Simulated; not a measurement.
**Run report: Zn8O8F (charge −1), nudged elastic band (part 2 of 2)**

Continued. System: Zn8O8F (defect cell, 17 atoms in the cell, total charge −1). Method: DFT r2SCAN-D3(BJ), scalar-relativistic, plane waves, PAW, PAW set soft_1, no spin polarisation; cutoff 500 eV, 2×3×3 k-mesh, Gaussian smearing of 0.02 eV. The structure derives from a Materials Project entry. One setting was made poor on purpose. It belongs to a series of runs on one base structure; here: band between the two ends.

Geometry of the input (Å; fractional positions):
```
-3.2374  -5.6073  0.0000
4.8560  -2.8036  0.0000
0.0000  0.0000  5.2221
Zn 0.4974  0.6653  0.5081
Zn 0.4934  0.3346  -0.0119
O  0.5189  0.6769  0.9024
O  0.5107  0.3291  0.3614
Zn 0.2500  0.1723  0.4949
Zn 0.2500  0.8111  0.0022
O  0.2500  0.1369  0.8916
O  0.2500  0.8478  0.3751
Zn 0.0025  0.6653  0.5081
Zn 0.0066  0.3346  -0.0119
O  -0.0190  0.6769  0.9024
O  -0.0108  0.3291  0.3614
Zn 0.7500  0.1677  0.4974
Zn 0.7500  0.8542  0.0230
O  0.7500  0.1753  0.8730
O  0.7500  0.8310  0.3998
F  0.2499  0.4972  0.6630
```

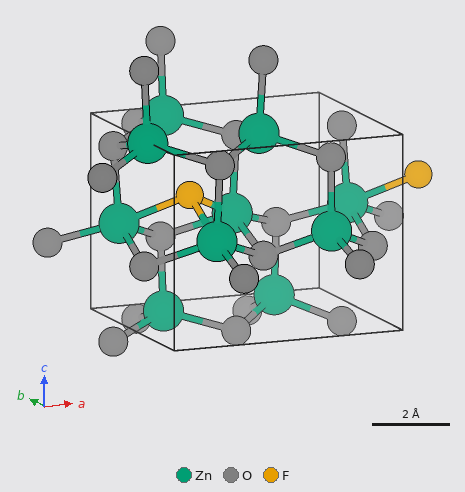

The structure as given in the input (ball-and-stick view of the cell of the calculation, seen slightly off an axis; bonded neighbours outside the cell are drawn too). An atom can appear more than once, as a periodic image.

**Output, continued**
```
--- Per-component energies (eV) ---
  E_band       = 229.208119
  E_kinetic    = 2747.047935
  E_local      = -18200.271126  (includes V_loc(G=0)·N_el)
  E_nonlocal   = 7170.310146
  E_hartree    = 6875.173004
  E_xc         = -1210.017161
  E_vxc        = -1348.314680  (∫ρ·V_xc dr)
  E_paw        = -16883.945458  (= ΣΔE_a)
  E_vpaw       = -3970.264583  (= ΣTr[D̂ρ^β])
  E_aug_tail   = 0.002986  (compensation charges beyond the density's cutoff)
  E_vtau       = 80.351217  (kinetic-family band-sum trace: ∫τ·v_τ [+ j·A + Jᵃ·Aᵃ] dr)
  E_ewald      = -12453.982778
  E_disp       = -1.787241  (pairwise vdW)
  E_core_change = -1.747856  (= ΣΔE_core)
  E_smearing   = -0.000000  (= −TS)
  E_closure    = 0.000000  (closes the sum)
  E_deformation_potential = -14.556330  (in the stress; not in F)
  Σ components = -31959.217548   (vs F -31959.217548, Δ=0.00e0)
--- Forces (eV/Å), atoms counted from 1 ---
[...]
  atom   1  Zn    -0.14227513    -0.00530201     0.12644513
  atom   2  Zn     0.01921312     0.04206445     0.04426638
  atom   3  O     -0.00026822    -0.05217649    -0.08944682
  atom   4  O      0.05838547     0.03533519    -0.07447644
  atom   5  Zn    -0.06725693     0.03881382     0.29123270
  atom   6  Zn    -0.07014377     0.04042882     0.08566090
  atom   7  O      0.00429406    -0.00245283    -0.17558945
  atom   8  O      0.07669229    -0.04422355    -0.26223942
  atom   9  Zn    -0.06654974     0.12561000     0.12631507
  atom  10  Zn    -0.02682667    -0.03760511     0.04435594
  atom  11  O      0.04512097     0.02640034    -0.08933411
  atom  12  O     -0.00136791    -0.06808515    -0.07459094
  atom  13  Zn     0.02203788    -0.01277565     0.10152218
  atom  14  Zn     0.02397879    -0.01394646     0.03950206
  atom  15  O     -0.01919685     0.01107648    -0.10060931
  atom  16  O      0.03906712    -0.02252816    -0.08501882
  atom  17  F      0.10511928    -0.06064203     0.09191725
  max |Σ_I F_I| component: 8.77e-5 eV/Å
--- Band table (eV; the first three rows and the last of 10) ---
  k-point 0: bands = ["-17.6148", "-12.0464", "-11.5803", "-11.3070", "-11.2757", "-11.1773", "-10.4314", "-10.3628", "-10.1988", "-0.1434", "-0.0868", "0.7068", "1.0816", "1.0855", "1.0984", "1.2815", "1.2830", "1.3175", "1.3887", "1.5815", "1.5888", "1.6248", "1.7285", "1.7544", "1.8165", "1.8830", "1.9330", "1.9576", "1.9627", "2.0483", "2.2478", "2.3101", "2.3693", "2.3695", "2.4078", "2.4808", "2.5710", "2.5742", "2.6049", "2.6424", "2.6798", "2.7542", "2.7793", "2.8080", "2.8954", "2.9121", "3.0326", "3.0411", "3.1685", "3.2189", "3.2798", "3.2916", "3.4838", "3.5808", "3.7562", "3.8812", "4.0497", "4.0945", "4.2334", "4.5022", "4.5339", "4.6194", "4.7592", "5.4458", "5.8514", "5.8729", "6.0173", "6.3117", "6.3556", "6.5478", "6.6522", "6.9366", "7.3019", "7.3764", "7.4817", "7.8696", "8.8023", "13.2594", "13.8183", "13.9040", "14.1275", "15.2333", "15.3179", "15.3877", "16.1414", "16.2750", "16.4750", "16.5565", "16.8147", "17.3799", "18.0696", "18.0985", "18.4172"]
  k-point 1: bands = ["-17.6132", "-11.9351", "-11.6517", "-11.2887", "-11.2611", "-11.1704", "-10.4798", "-10.3792", "-10.2008", "-0.1971", "-0.1220", "0.6527", "0.8085", "1.0451", "1.0615", "1.1535", "1.2447", "1.2651", "1.2866", "1.3150", "1.4461", "1.5272", "1.5376", "1.6811", "1.7277", "1.7317", "1.8446", "1.8631", "1.9406", "2.0764", "2.1439", "2.1870", "2.2145", "2.4267", "2.4588", "2.5118", "2.5481", "2.6265", "2.6488", "2.7213", "2.7390", "2.7841", "2.8349", "2.8719", "2.8820", "2.9581", "3.0200", "3.1009", "3.1821", "3.2680", "3.4286", "3.4320", "3.5129", "3.7190", "3.7791", "3.8650", "4.2710", "4.3550", "4.6084", "4.7446", "5.0893", "5.2684", "5.3807", "5.5219", "5.7190", "5.9075", "5.9587", "6.2879", "6.3231", "6.5168", "6.6414", "6.6421", "6.8984", "7.2623", "7.3205", "7.7241", "10.3552", "12.4701", "13.5035", "13.8903", "14.2790", "14.7474", "14.9479", "15.5534", "15.9559", "16.4263", "16.6653", "16.7090", "16.8342", "17.4436", "17.6367", "17.8717", "18.1444"]
  k-point 2: bands = ["-17.6099", "-11.9854", "-11.5507", "-11.3750", "-11.2726", "-11.2189", "-10.5379", "-10.2741", "-10.1980", "-0.1244", "0.0437", "0.7949", "1.0378", "1.0900", "1.1352", "1.1959", "1.2059", "1.3892", "1.4272", "1.4383", "1.5863", "1.6188", "1.7210", "1.7472", "1.8008", "1.8982", "1.9540", "1.9720", "2.0297", "2.0394", "2.1017", "2.2101", "2.3331", "2.3379", "2.4329", "2.4611", "2.5196", "2.5698", "2.5930", "2.6650", "2.6896", "2.7126", "2.7615", "2.8592", "2.8915", "2.9653", "3.0346", "3.0530", "3.1317", "3.1547", "3.2618", "3.3454", "3.5088", "3.6553", "3.6749", "3.8451", "4.0513", "4.0832", "4.3213", "4.7038", "4.8471", "5.0421", "5.0632", "5.3339", "5.4998", "5.7585", "6.0440", "6.1636", "6.2424", "6.3463", "6.6231", "6.6584", "7.0655", "7.2222", "7.5615", "7.9688", "10.1779", "12.3055", "13.7380", "13.8384", "14.4983", "15.1604", "15.3808", "15.4457", "15.6282", "16.0692", "16.4243", "16.4869", "16.8154", "17.2034", "17.8927", "18.1230", "18.4939"]
  k-point 9: bands = ["-17.6073", "-11.8862", "-11.4659", "-11.4280", "-11.3082", "-11.2255", "-10.5268", "-10.4997", "-10.0695", "-0.1850", "0.1052", "0.6050", "0.8936", "0.9512", "1.0227", "1.1237", "1.1638", "1.2523", "1.3652", "1.4094", "1.4851", "1.5625", "1.5921", "1.6663", "1.6771", "1.7093", "1.7446", "1.8169", "1.8207", "1.9600", "2.0792", "2.2561", "2.3128", "2.3886", "2.4552", "2.4956", "2.5036", "2.5893", "2.5971", "2.6758", "2.6881", "2.7171", "2.7479", "2.8648", "2.9255", "2.9425", "3.0014", "3.0801", "3.1217", "3.3218", "3.4112", "3.5671", "3.8202", "4.0764", "4.0813", "4.1879", "4.4643", "4.4650", "4.8048", "4.8485", "4.9662", "5.1284", "5.1887", "5.5965", "5.6070", "5.6530", "5.9153", "6.0272", "6.0487", "6.3839", "6.4642", "6.6432", "6.6922", "6.9320", "6.9398", "8.1212", "12.0192", "12.3182", "13.4631", "13.6842", "13.8826", "14.3451", "14.8636", "15.2869", "16.2556", "16.6105", "16.7119", "17.1416", "17.2695", "17.3242", "18.1192", "18.1620", "18.3296"]
this run last wrote the band of iteration 4 to [file]
--- NEB band (5 images, 4 band iterations, 143 SCF iterations) ---
  forward barrier  = 1.579446 eV
  backward barrier = 1.579466 eV
  lagrangian_above_aufbau_ev (what the smearing adds, to first order; not taken off the barriers): saddle image -0.000000 eV, end points -0.000000 and -0.000000 eV
  climbing image's point = of an order that was not read
  energies are F+E_penalty+E_count in eV, relative to image 0
  image     s (Å)  Δ vs image 0  max|band force component| (eV/Å)
      0    0.0000      0.000000                                 —
      1    0.7385      0.676257                          1.208e-1
  *   2    1.4772      1.579446                          3.086e-1
      3    2.2171      0.789296                          1.768e-1
      4    2.9585     -0.000020                                 —
  climbing-image geometry (image 2):
  cell:  # Å, volume = 189.5886 Å³
    - [-3.237351, -5.607256, 0.0]
    - [4.856027, -2.803628, 0.0]
    - [0.0, 0.0, 5.222061]
  atoms:
    - { symbol: Zn, position: [0.5027269366672908, 0.6683761393613319, 0.49653595679147877] }
    - { symbol: Zn, position: [0.505799572515804, 0.33033155107999107, 0.012868633871115125] }
    - { symbol: O, position: [0.4969830375384028, 0.6660796135125904, 0.8815057493450594] }
    - { symbol: O, position: [0.5401144688654459, 0.31326878030686023, 0.3749848516527352] }
    - { symbol: Zn, position: [0.25017451135228164, 0.1909111907047853, 0.5040284109668811] }
    - { symbol: Zn, position: [0.25016017900518456, 0.8483303811160183, -0.00030192365920478045] }
    - { symbol: O, position: [0.25017157911011234, 0.18212813404447215, 0.8841397480603601] }
    - { symbol: O, position: [0.2501428038755092, 0.8951237537774706, 0.3649762677694903] }
    - { symbol: Zn, position: [-0.002402378170447972, 0.6683649172016457, 0.49653227952780776] }
    - { symbol: Zn, position: [-0.005456084645602918, 0.33033206674024784, 0.012866080678270542] }
    - { symbol: O, position: [0.003343976034713647, 0.6660773170167433, 0.8815001548895008] }
    - { symbol: O, position: [-0.03977723261395055, 0.3132848118766063, 0.37498385176752] }
    - { symbol: Zn, position: [0.750174326419774, 0.13173520451173032, 0.5157672251095771] }
    - { symbol: Zn, position: [0.7501638441152333, 0.822473658332648, 0.0006638729327755192] }
    - { symbol: O, position: [0.7501712160167302, 0.15246132126420614, 0.8868804146584142] }
    - { symbol: O, position: [0.7501602773685524, 0.8112278878837585, 0.3749709966738786] }
    - { symbol: F, position: [0.25017211154496644, 0.5150782512688942, 0.422238888964341] }
```

**The last band as extended XYZ (Å, eV, eV/Å)**
```
17
Lattice="-3.2374 -5.6073 0.0000 4.8560 -2.8036 0.0000 0.0000 0.0000 5.2221" Properties=species:S:1:pos:R:3:forces:R:3 image=0 energy=-31960.79699
Zn    1.6204   -4.6546    2.6532   -0.0020  -0.0058   0.0018
Zn    0.0275   -3.7044   -0.0620   -0.0025   0.0068   0.0035
O     1.6072   -4.8072    4.7124   -0.0005  -0.0060   0.0043
O    -0.0554   -3.7862    1.8874    0.0058  -0.0004  -0.0021
Zn    0.0276   -1.8847    2.5847   -0.0104   0.0060  -0.0001
Zn    3.1293   -3.6754    0.0115    0.0071  -0.0040  -0.0066
O    -0.1445   -1.7853    4.6561   -0.0056   0.0032   0.0039
O     3.3076   -3.7784    1.9587   -0.0102   0.0058  -0.0024
Zn    3.2229   -1.8791    2.6532    0.0042   0.0046   0.0019
Zn    1.6034   -0.9748   -0.0620   -0.0070  -0.0012   0.0034
O     3.3484   -1.7914    4.7124    0.0049   0.0034   0.0044
O     1.6328   -0.8620    1.8874    0.0033  -0.0049  -0.0021
Zn   -1.6135   -4.6753    2.5977    0.0090  -0.0052  -0.0018
Zn    1.7203   -6.6001    0.1199    0.0039  -0.0024  -0.0030
O    -1.5768   -4.6966    4.5590   -0.0039   0.0023  -0.0004
O     1.6073   -6.5349    2.0880   -0.0020   0.0012   0.0040
F     1.6054   -2.7956    3.4620    0.0057  -0.0035  -0.0086
17
Lattice="-3.2374 -5.6073 0.0000 4.8560 -2.8036 0.0000 0.0000 0.0000 5.2221" Properties=species:S:1:pos:R:3:forces:R:3 image=1 energy=-31960.12074
Zn    1.6212   -4.6928    2.5922   -0.0851  -0.0091  -0.0533
Zn   -0.0141   -3.7491    0.0261    0.0615   0.0575  -0.1584
O     1.6193   -4.7035    4.6498   -0.0212  -0.1442   0.0029
O    -0.1650   -3.8662    1.9254    0.1697   0.0999  -0.2032
Zn    0.0687   -1.9092    2.5893   -0.1941   0.1121  -0.0719
Zn    3.2665   -3.7554   -0.0180   -0.1446   0.0834  -0.1002
O     0.0154   -1.8785    4.6332   -0.1305   0.0754  -0.1452
O     3.4408   -3.8560    1.8964   -0.1755   0.1012  -0.2181
Zn    3.2556   -1.8618    2.5922   -0.0348   0.0780  -0.0533
Zn    1.6207   -0.9176    0.0261   -0.0190  -0.0819  -0.1584
O     3.2639   -1.8549    4.6498    0.1143   0.0904   0.0030
O     1.6467   -0.7283    1.9254   -0.0018  -0.1968  -0.2032
Zn   -1.7262   -4.6111    2.6795    0.1805  -0.1042  -0.0623
Zn    1.5968   -6.5296    0.0449    0.0830  -0.0480  -0.0106
O    -1.6643   -4.6468    4.6203    0.0441  -0.0254  -0.1721
O     1.5498   -6.5024    2.0049    0.0883  -0.0510   0.0213
F     1.6699   -2.8337    2.9160    0.0654  -0.0375   1.5829
17
Lattice="-3.2374 -5.6073 0.0000 4.8560 -2.8036 0.0000 0.0000 0.0000 5.2221" Properties=species:S:1:pos:R:3:forces:R:3 image=2 energy=-31959.21755
Zn    1.6181   -4.6928    2.5929   -0.1423  -0.0053   0.1264
Zn   -0.0334   -3.7623    0.0672    0.0192   0.0421   0.0443
O     1.6256   -4.6542    4.6033   -0.0003  -0.0522  -0.0894
O    -0.2273   -3.9068    1.9582    0.0584   0.0353  -0.0745
Zn    0.1172   -1.9380    2.6321   -0.0673   0.0388   0.2912
Zn    3.3097   -3.7811   -0.0016   -0.0701   0.0404   0.0857
O     0.0745   -1.9134    4.6170    0.0043  -0.0025  -0.1756
O     3.5369   -3.9122    1.9059    0.0767  -0.0442  -0.2622
Zn    3.2534   -1.8604    2.5929   -0.0665   0.1256   0.1263
Zn    1.6218   -0.8955    0.0672   -0.0268  -0.0376   0.0444
O     3.2237   -1.8862    4.6032    0.0451   0.0264  -0.0893
O     1.6501   -0.6553    1.9582   -0.0014  -0.0681  -0.0746
Zn   -1.7889   -4.5758    2.6934    0.0220  -0.0128   0.1015
Zn    1.5654   -6.5123    0.0035    0.0240  -0.0139   0.0395
O    -1.6882   -4.6338    4.6313   -0.0192   0.0111  -0.1006
O     1.5108   -6.4807    1.9581    0.0391  -0.0225  -0.0850
F     1.6913   -2.8469    2.2050    0.1051  -0.0606   0.0919
17
Lattice="-3.2374 -5.6073 0.0000 4.8560 -2.8036 0.0000 0.0000 0.0000 5.2221" Properties=species:S:1:pos:R:3:forces:R:3 image=3 energy=-31960.00770
Zn    1.6321   -4.6249    2.5530   -0.0185   0.1341   0.0770
Zn   -0.0146   -3.7552    0.0740    0.0427   0.0442   0.2111
O     1.6244   -4.6562    4.5554    0.0099  -0.0230  -0.0935
O    -0.2068   -3.8895    2.0376    0.0849   0.0546   0.2006
Zn    0.1909   -1.9814    2.6186    0.1145  -0.0660   0.2392
Zn    3.2908   -3.7710    0.0142   -0.0781   0.0450   0.2252
O     0.0551   -1.9030    4.6037   -0.0182   0.0105  -0.0574
O     3.5283   -3.9080    2.0015    0.0497  -0.0288   0.1997
Zn    3.2009   -1.9076    2.5530   -0.1255  -0.0514   0.0768
Zn    1.6243   -0.9165    0.0740   -0.0169  -0.0590   0.2110
O     3.2241   -1.8854    4.5554    0.0250   0.0031  -0.0934
O     1.6446   -0.6830    2.0375   -0.0050  -0.1007   0.2008
Zn   -1.8097   -4.5646    2.6982   -0.0577   0.0332   0.1902
Zn    1.5635   -6.5120   -0.0262    0.0022  -0.0014   0.0265
O    -1.6722   -4.6439    4.6540    0.0187  -0.0108   0.0881
O     1.4982   -6.4742    1.9340   -0.0313   0.0182   0.0138
F     1.6819   -2.8423    1.4842    0.0038  -0.0020  -1.7159
17
Lattice="-3.2374 -5.6073 0.0000 4.8560 -2.8036 0.0000 0.0000 0.0000 5.2221" Properties=species:S:1:pos:R:3:forces:R:3 image=4 energy=-31960.79701
Zn    1.6379   -4.6358    2.5459   -0.0089   0.0011  -0.0026
Zn    0.0159   -3.7323    0.0393    0.0013   0.0011   0.0059
O     1.6060   -4.7483    4.4948    0.0055   0.0071   0.0018
O    -0.1091   -3.8207    2.0992    0.0026   0.0023   0.0019
Zn    0.1102   -1.9358    2.6180    0.0068  -0.0034  -0.0022
Zn    3.2133   -3.7270   -0.0314   -0.0139   0.0076   0.0112
O    -0.0675   -1.8330    4.5655    0.0111  -0.0064  -0.0034
O     3.3849   -3.8258    2.0403    0.0009  -0.0009   0.0021
Zn    3.2128   -1.9080    2.5461   -0.0057   0.0066  -0.0029
Zn    1.6189   -0.9558    0.0396   -0.0006  -0.0015   0.0050
O     3.2940   -1.8243    4.4951   -0.0034  -0.0083   0.0020
O     1.6330   -0.8034    2.0991   -0.0005  -0.0037   0.0025
Zn   -1.7187   -4.6181    2.7293    0.0006   0.0001  -0.0013
Zn    1.6134   -6.5414   -0.0161    0.0034  -0.0024   0.0009
O    -1.6062   -4.6830    4.6982   -0.0062   0.0039  -0.0084
O     1.5791   -6.5216    1.9453    0.0027  -0.0014  -0.0013
F     1.6333   -2.8153    0.8481    0.0046  -0.0016  -0.0112
```

**Results in brief**

| quantity | value |
| --- | --- |
| outcome | converged |
| highest image above the start | 1.579 eV |
| highest image above the end | 1.579 eV |
| electrons treated | 152 |
| wall time | 3.2 min (CPU time 9 min) |
| peak memory | 2.1 GiB |

**Notes**

Notes on the run: the dispersion correction has no parameters fitted for this combination and takes those fitted for r2SCAN with other terms. A deliberately poor setting: loose force. The cell is charged and computed with a neutralising background, so its energy and pressure depend on the cell and aren't those of a real crystal. The order of the saddle point was not checked.

Hardware: 4 threads of Intel Xeon 6975P-C (Granite Rapids). The host was shared, and the program was a development build.
